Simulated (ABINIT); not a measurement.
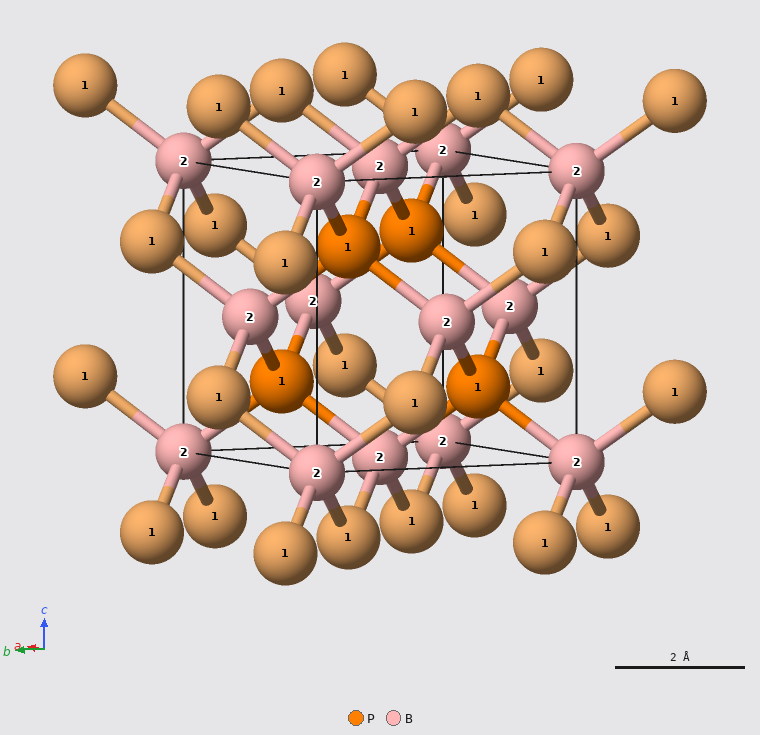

The input geometry (ball-and-stick view of the cell 4 times as large as that of the calculation, set on its symmetry axes, seen at an oblique angle; neighbours outside the cell are drawn fainter; atoms are numbered from 1 in the order of the input). An atom can appear more than once, as a periodic image. Near neighbours in the periodic cell (some may lie outside the picture): P has 4 B at 1.97 Å; B has 4 P at 1.97 Å.

**BP: geometry relaxation (part 1 of 2)**

- system: BP (F-43m, 2 atoms in the cell)
- method: Kohn-Sham DFT of a periodic cell, PBE, JTH PAW PBE v2.0 (ABINIT 10.8.3)

The structure derives from an entry of the Crystallography Open Database. The run did not end well.

## The input
```
# Pseudopotentials
pp_dirpath "./"
pseudos "P.GGA_PBE-JTH.xml, B.GGA_PBE-JTH.xml"

# Structure
acell 6.0638487579 6.0638487579 6.0638487579
rprim
     0.0000000000     0.7071067812     0.7071067812
     0.7071067812     0.0000000000     0.7071067812
     0.7071067812     0.7071067812     0.0000000000
ntypat 2
znucl 15 5
natom 2
typat 1 2
xcart
     6.4316828652     6.4316828652     6.4316828652
     0.0000000000     0.0000000000     0.0000000000
chkprim 0
chksymtnons 0
tolsym 1.0e-6

# Plane-wave basis
ecut 544.227725 eV
pawecutdg 40.0
pawxcdev 0

# k points
kptopt 1
ngkpt 10 10 10
nshiftk 1
shiftk 0.0 0.0 0.0

# Exchange and correlation
ixc 11

# Bands and occupations
nband 8
occopt 3
tsmear 0.05 eV

# SCF cycle
nstep 100
tolvrs 1.0e-9

# Output
iomode 3
prtwf 0
prtden 0
prteig 0
prtebands 0
enunit 1

# Relaxation
ionmov 22
ntime 60
tolmxf 0.0001
optcell 2
dilatmx 1.08
ecutsm 0.5
strtarget 3*-1.019679e-03 3*0.0
```

Launch command:
```bash
abinit run.abi > log 2>&1
```

## The program's output
```
.Version 10.8.3 of ABINIT
 Symmetries : space group F-4 3 m (#216); Bravais cF (face-center cubic)
================================================================================
 Values of the parameters that define the memory need of the present run
     intxc =       0    ionmov =      22      iscf =      17    lmnmax =       8
     lnmax =       4     mgfft =      30  mpssoang =       2    mqgrid =    3001
     natom =       2  nloc_mem =       2    nspden =       1   nspinor =       1
    nsppol =       1      nsym =      24    n1xccc =       1    ntypat =       2
    occopt =       3   xclevel =       2
       mpw =         875          nfft =       27000          nkpt =          47
 PAW method is used; the additional fine FFT grid is defined by:
   mgfftf=        40    nfftf =     64000
================================================================================
================================================================================

--------------------------------------------------------------------------------
------------- Echo of variables that govern the present computation ------------
--------------------------------------------------------------------------------
 -outvars: echo values of preprocessed input variables --------
            acell      6.0638487579E+00  6.0638487579E+00  6.0638487579E+00 Bohr
              amu      3.09737620E+01  1.08110000E+01
          chkprim           0
      chksymtnons           0
          dilatmx      1.08000000E+00
             ecut      2.00000000E+01 Hartree
           ecutsm      5.00000000E-01 Hartree
           enunit           1
           ionmov          22
              ixc          11
         kptrlatt       10    0    0      0   10    0      0    0   10
          kptrlen      6.06384876E+01
            natom           2
            nband           8
            ngfft          30      30      30
          ngfftdg          40      40      40
             nkpt          47
            nstep         100
             nsym          24
            ntime          60
           ntypat           2
           occopt           3
          optcell           2
        pawecutdg      4.00000000E+01 Hartree
         pawxcdev           0
           prtden           0
        prtebands           0
           prteig           0
            prtwf           0
            rprim      0.0000000000E+00  7.0710678120E-01  7.0710678120E-01
                       7.0710678120E-01  0.0000000000E+00  7.0710678120E-01
                       7.0710678120E-01  7.0710678120E-01  0.0000000000E+00
          spgroup         216
        strtarget     -1.01967900E-03 -1.01967900E-03 -1.01967900E-03
                       0.00000000E+00  0.00000000E+00  0.00000000E+00
           tolmxf      1.00000000E-04
           tolsym      1.00000000E-06
           tolvrs      1.00000000E-09
           tsmear      1.83746611E-03 Hartree
            typat      1  2
           useylm           1
           xangst      3.4034999977E+00  3.4034999977E+00  3.4034999977E+00
                      -6.5316318728E-11 -6.5316759569E-11 -6.5316318728E-11
            xcart      6.4316828652E+00  6.4316828652E+00  6.4316828652E+00
                      -1.2342995395E-10 -1.2343078702E-10 -1.2342995395E-10
             xred      7.4999999999E-01  7.4999999999E-01  7.4999999999E-01
                      -1.4393292114E-11 -1.4393097825E-11 -1.4393292114E-11
            znucl       15.00000    5.00000

================================================================================

 chkinp: Checking input parameters for consistency.

================================================================================
== DATASET  1 ==================================================================

--- !DatasetInfo
iteration_state: {dtset: 1, }
dimensions: {natom: 2, nkpt: 47, mband: 8, nsppol: 1, nspinor: 1, nspden: 1, mpw: 875, }
cutoff_energies: {ecut:  20.0, pawecutdg:  40.0, }
electrons: {nelect:   8.00000000E+00, charge:   0.00000000E+00, occopt:   3.00000000E+00, tsmear:   1.83746611E-03, }
meta: {optdriver: 0, ionmov: 22, optcell: 2, iscf: 17, paral_kgb: 0, }
...

 Exchange-correlation functional for the present dataset will be:
  GGA: Perdew-Burke-Ernzerhof functional - ixc=11
  J.P.Perdew, K.Burke, M.Ernzerhof, PRL 77, 3865 (1996)

 Real(R)+Recip(G) space primitive vectors, cartesian coordinates (Bohr,Bohr^-1):
 R(1)=  0.0000000  4.2877886  4.2877886  G(1)= -0.1166102  0.1166102  0.1166102
 R(2)=  4.2877886  0.0000000  4.2877886  G(2)=  0.1166102 -0.1166102  0.1166102
 R(3)=  4.2877886  4.2877886  0.0000000  G(3)=  0.1166102  0.1166102 -0.1166102
 Unit cell volume ucvol=  1.5766311E+02 bohr^3
 Angles (23,13,12)=  6.00000000E+01  6.00000000E+01  6.00000000E+01 degrees

 Coarse grid specifications (used for wave-functions):

 getcut: wavevector=  0.0000  0.0000  0.0000  ngfft=  30  30  30
         ecut(hartree)=     23.328   => boxcut(ratio)=   2.27799

 getcut : COMMENT -
  Note that boxcut > 2.2 ; recall that boxcut=Gcut(box)/Gcut(sphere) = 2
  is sufficient for exact treatment of convolution.
  Such a large boxcut is a waste : you could raise ecut
  e.g. ecut=   30.263529 Hartrees makes boxcut=2

 Fine grid specifications (used for densities):

 getcut: wavevector=  0.0000  0.0000  0.0000  ngfft=  40  40  40
         ecut(hartree)=     46.656   => boxcut(ratio)=   2.14532

--- Pseudopotential description ------------------------------------------------
- pspini: atom type   1  psp file is ./P.GGA_PBE-JTH.xml
 Pseudopotential format is: paw10
 basis_size (lnmax)=  4 (lmn_size=  8), orbitals=   0   0   1   1
 Spheres core radius: rc_sph= 1.60765221
 Shapefunction is SIN type: shapef(r)=[sin(pi*r/rshp)/(pi*r/rshp)]**2
 Radius for shape functions =  1.60765221
 Compensation charge density is not taken into account in XC energy/potential

- pspini: atom type   2  psp file is ./B.GGA_PBE-JTH.xml
 Pseudopotential format is: paw10
 basis_size (lnmax)=  4 (lmn_size=  8), orbitals=   0   0   1   1
 Spheres core radius: rc_sph= 1.70616958
 Shapefunction is SIN type: shapef(r)=[sin(pi*r/rshp)/(pi*r/rshp)]**2
 Radius for shape functions =  1.40269776
 Compensation charge density is not taken into account in XC energy/potential

   3.71149566E+01                                ecore*ucvol(ha*bohr**3)
--------------------------------------------------------------------------------

================================================================================

=== [ionmov=22] Limited-memory Broyden-Fletcher-Goldfarb-Shanno method
================================================================================

--- Iteration: ( 1/60) Internal Cycle: (1/1)
--------------------------------------------------------------------------------

---SELF-CONSISTENT-FIELD CONVERGENCE--------------------------------------------

--- !BeginCycle
iteration_state: {dtset: 1, itime: 1, icycle: 1, }
solver: {iscf: 17, nstep: 100, nline: 4, wfoptalg: 10, }
tolerances: {tolvrs: 1.00E-09, }
...

     iter   Etot(hartree)      deltaE(h)  residm     nres2
 ETOT  1  -9.5635911727721    -9.564E+00 1.064E-01 1.112E+01
 ETOT  2  -9.5608958248426     2.695E-03 5.309E-03 1.032E+00
 ETOT  3  -9.5591004455965     1.795E-03 1.179E-03 8.155E-02
 ETOT  4  -9.5590741161588     2.633E-05 3.004E-04 4.825E-03
 ETOT  5  -9.5591082532195    -3.414E-05 4.072E-05 3.181E-04
 ETOT  6  -9.5591076498322     6.034E-07 1.005E-05 7.474E-06
 ETOT  7  -9.5591077109701    -6.114E-08 1.367E-06 4.325E-07
 ETOT  8  -9.5591077114269    -4.568E-10 3.327E-07 9.103E-08
 ETOT  9  -9.5591077114046     2.227E-11 4.590E-08 1.843E-09
 ETOT 10  -9.5591077114120    -7.407E-12 1.120E-08 2.900E-10

 At SCF step   10       nres2   =  2.90E-10 < tolvrs=  1.00E-09 =>converged.

 Cartesian components of stress tensor (hartree/bohr^3)
  sigma(1 1)= -4.20665617E-05  sigma(3 2)=  0.00000000E+00
  sigma(2 2)= -4.20665617E-05  sigma(3 1)=  0.00000000E+00
  sigma(3 3)= -4.20665617E-05  sigma(2 1)=  0.00000000E+00

--- !ResultsGS
iteration_state: {dtset: 1, itime: 1, icycle: 1, }
comment   : Summary of ground state results
lattice_vectors:
- [  0.0000000,   4.2877886,   4.2877886, ]
- [  4.2877886,   0.0000000,   4.2877886, ]
- [  4.2877886,   4.2877886,   0.0000000, ]
lattice_lengths: [   6.06385,    6.06385,    6.06385, ]
lattice_angles: [ 60.000,  60.000,  60.000, ] # degrees, (23, 13, 12)
lattice_volume:   1.5766311E+02
convergence: {deltae: -7.407E-12, res2:  2.900E-10, residm:  1.120E-08, diffor: null, }
etotal    :  -9.55910771E+00
entropy   :   0.00000000E+00
fermie    :   3.32763005E-01
cartesian_stress_tensor: # hartree/bohr^3
- [ -4.20665617E-05,   0.00000000E+00,   0.00000000E+00, ]
- [  0.00000000E+00,  -4.20665617E-05,   0.00000000E+00, ]
- [  0.00000000E+00,   0.00000000E+00,  -4.20665617E-05, ]
pressure_GPa:   1.2376E+00
xred      :
- [  7.5000E-01,   7.5000E-01,   7.5000E-01,  P]
- [ -1.4393E-11,  -1.4393E-11,  -1.4393E-11,  B]
cartesian_forces: # hartree/bohr
- [ -4.41548397E-30,   4.90609330E-31,   3.43426531E-30, ]
- [  4.41548397E-30,  -4.90609330E-31,  -3.43426531E-30, ]
force_length_stats: {min:   5.61528044E-30, max:   5.61528044E-30, mean:   5.61528044E-30, }
...

 Integrated electronic density in atomic spheres:
 ------------------------------------------------
 Atom  Sphere_radius  Integrated_density
    1        1.60765          1.60238767
    2        1.70617          1.84684014

---OUTPUT-----------------------------------------------------------------------
```
